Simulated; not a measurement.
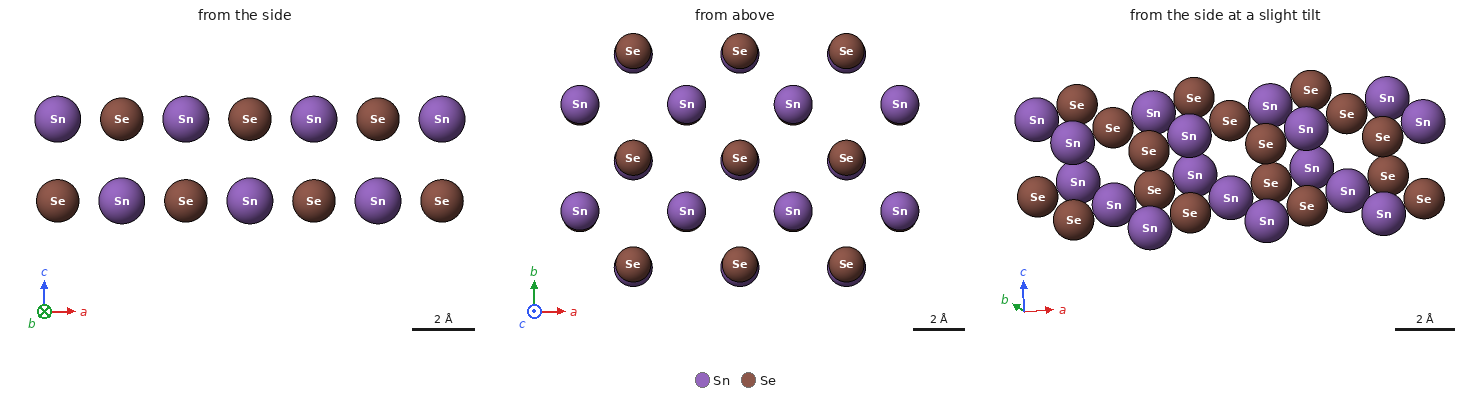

A spheres-only picture of a periodic sheet, seen from the side, from above and from the side at a slight tilt. The surface normal points up in side views; the vacuum is left out. 3×2 cells are drawn in the plane, with atoms at the edges repeated.

The cell holds 2 Sn, 2 Se.

Question: Which species face the vacuum on either side?

Answer: The top face ends in Se and Sn, the bottom face in Se and Sn. The two faces are alike.

Question: How far apart are the outermost atoms along the normal?

Answer: About 2.7 Å from the lowest to the highest atom.

Question: What layers make up the slab, from top to bottom?

Answer: Two planes: SnSe / SnSe.

The starting point was a structure listed in the Materials Project. The cell was then strained or its atoms displaced on purpose. It was run through an electronic-structure code as a DFT input.

Cost: the LDA single point behind this (4 atoms in its input) took 27 s of wall time on one thread of Intel Xeon Platinum 8259CL (Skylake/Cascade Lake), with a peak memory of 0.62 GiB. The host was shared, and the program was a development build.
